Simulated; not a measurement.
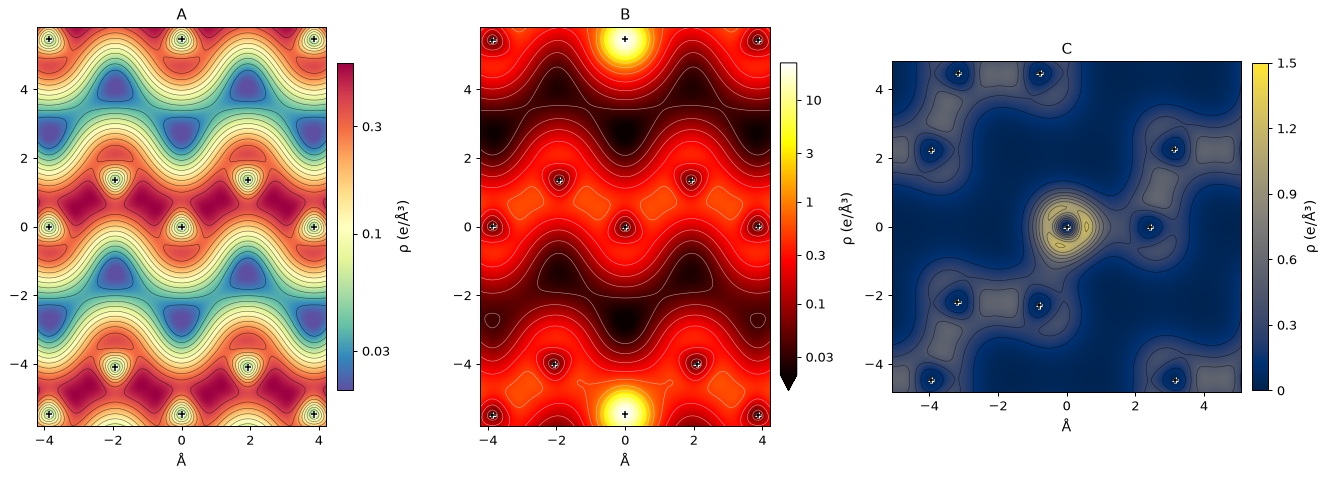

The valence charge density (pseudo) of 3 systems, each on a plane through atoms (crosses mark nuclei in the plane).

Computed with DFT PBE, scalar-relativistic, plane waves, PAW.

System 1: Si₃₁S (cell charge +2, with a compensating background) (cell with a defect), the (011̄) plane of the calculation cell. 

```
CELL_PARAMETERS angstrom
5.47009 -5.47009 5.47009
-5.47009 5.47009 5.47009
-5.47009 -5.47009 -5.47009
ATOMIC_POSITIONS crystal
S 0.24945 0.99989 0.00057
Si 0.49626 0.99991 0.74729
Si 0.74947 0.99995 0.50056
Si 0.99612 0.24661 0.00054
Si 0.24951 0.24661 0.74725
Si 0.99618 0.99986 0.24733
Si 0.74947 0.49992 0.00058
Si 0.50277 0.25319 0.50060
Si 0.74953 0.25323 0.25392
Si 0.00281 0.49990 0.75390
Si 0.49621 0.74659 0.00057
Si 0.24947 0.49990 0.50051
Si 0.74948 0.75318 0.75388
Si 0.50285 0.49993 0.25392
Si 0.00275 0.75319 0.50055
Si 0.24950 0.74658 0.24729
Si 0.24946 0.99985 0.25723
Si 0.50616 0.99992 0.00060
Si 0.74833 0.99987 0.75039
Si 0.99846 0.24999 0.25069
Si 0.24946 0.25664 0.00057
Si 0.99932 0.99990 0.49945
Si 0.75068 0.50106 0.25160
Si 0.49965 0.25003 0.74958
Si 0.75066 0.25098 0.50177
Si 0.99933 0.49876 0.00059
Si 0.49964 0.74887 0.25070
Si 0.24950 0.49875 0.75042
Si 0.74833 0.74977 0.00059
Si 0.50050 0.50104 0.50174
Si 0.99286 0.74327 0.74396
Si 0.24950 0.74980 0.49943
```

System 2: Si, the (011̄) plane of the calculation cell. Space group Fd-3m; a cell that goes back to a database of computed crystals (as listed there, or changed since), not necessarily the ambient phase.

```cif
data_structure
_symmetry_space_group_name_H-M 'P 1'
_symmetry_Int_Tables_number 1
_cell_length_a 7.7359
_cell_length_b 7.7359
_cell_length_c 7.7359
_cell_angle_alpha 60.000
_cell_angle_beta 60.000
_cell_angle_gamma 60.000
_cell_volume 327.35
loop_
_atom_site_label
_atom_site_type_symbol
_atom_site_fract_x
_atom_site_fract_y
_atom_site_fract_z
_atom_site_occupancy
Si1 Si 0.12500 0.12500 0.12500 1
Si2 Si 0.12500 0.62500 0.12500 1
Si3 Si 0.62500 0.12500 0.12500 1
Si4 Si 0.62500 0.62500 0.12500 1
Si5 Si 0.12500 0.12500 0.62500 1
Si6 Si 0.12500 0.62500 0.62500 1
Si7 Si 0.62500 0.12500 0.62500 1
Si8 Si 0.62500 0.62500 0.62500 1
Si9 Si 0.25000 0.75000 0.25000 1
Si10 Si 0.25000 0.25000 0.25000 1
Si11 Si 0.75000 0.75000 0.25000 1
Si12 Si 0.75000 0.25000 0.25000 1
Si13 Si 0.25000 0.75000 0.75000 1
Si14 Si 0.25000 0.25000 0.75000 1
Si15 Si 0.75000 0.75000 0.75000 1
Si16 Si 0.75000 0.25000 0.75000 1
```

System 3: Si₁₅Sb (cell with a defect), the (101̄) plane of the calculation cell. The program warned that a starting moment wasn't kept; spin-polarised, but the moments vanished.

```yaml
crystal:
  lattice:
    - [0.00000, 5.47009, -5.47009]
    - [5.47009, 5.47009, 0.00000]
    - [5.47009, 0.00000, -5.47009]
  atoms:
    - { symbol: Sb, position: [0.12336, 0.12510, 0.12684] }
    - { symbol: Si, position: [0.12119, 0.62752, 0.12429] }
    - { symbol: Si, position: [0.62590, 0.12289, 0.12419] }
    - { symbol: Si, position: [0.62597, 0.62772, 0.12419] }
    - { symbol: Si, position: [0.12114, 0.12275, 0.62911] }
    - { symbol: Si, position: [0.12114, 0.62755, 0.62912] }
    - { symbol: Si, position: [0.62585, 0.12287, 0.62908] }
    - { symbol: Si, position: [0.62358, 0.62525, 0.62660] }
    - { symbol: Si, position: [0.25806, 0.72170, 0.26118] }
    - { symbol: Si, position: [0.25796, 0.25958, 0.26117] }
    - { symbol: Si, position: [0.74784, 0.74953, 0.25385] }
    - { symbol: Si, position: [0.71997, 0.25980, 0.26114] }
    - { symbol: Si, position: [0.25083, 0.74940, 0.75093] }
    - { symbol: Si, position: [0.25790, 0.25960, 0.72345] }
    - { symbol: Si, position: [0.74779, 0.74953, 0.75084] }
    - { symbol: Si, position: [0.74780, 0.25250, 0.75085] }
```

Q: Which map belongs to which system?

A: Panel A is system 2, Si: the plane holds Si. Si–Si (2.37 Å): the density is about 0.57 e/Å³ at the midpoint. Panel B is system 3, Si₁₅Sb: the plane holds Sb and Si. Si–Si (2.33 Å): ρ at the midpoint is about 0.59 e/Å³. Panel C is system 1, Si₃₁S: the plane holds S and Si. Si–Si (2.37 Å): ρ at the midpoint is about 0.56 e/Å³.

Wall time of the runs: PBE single point (16 atoms), 7 s; PBE relaxation (2 runs, 16 to 32 atoms), 64 s to 2.4 min each. They ran on 4 threads of Intel Xeon at 2.1 GHz (Emerald Rapids). Launch command: `dft run input.yaml --threads 4 --pin off --max-ram 8192MiB --backend cpu --events-out ev --progress --plain --runs-dir out`. This isn't a like-for-like benchmark. The hosts were shared, so the times are rough. The program was a development build.
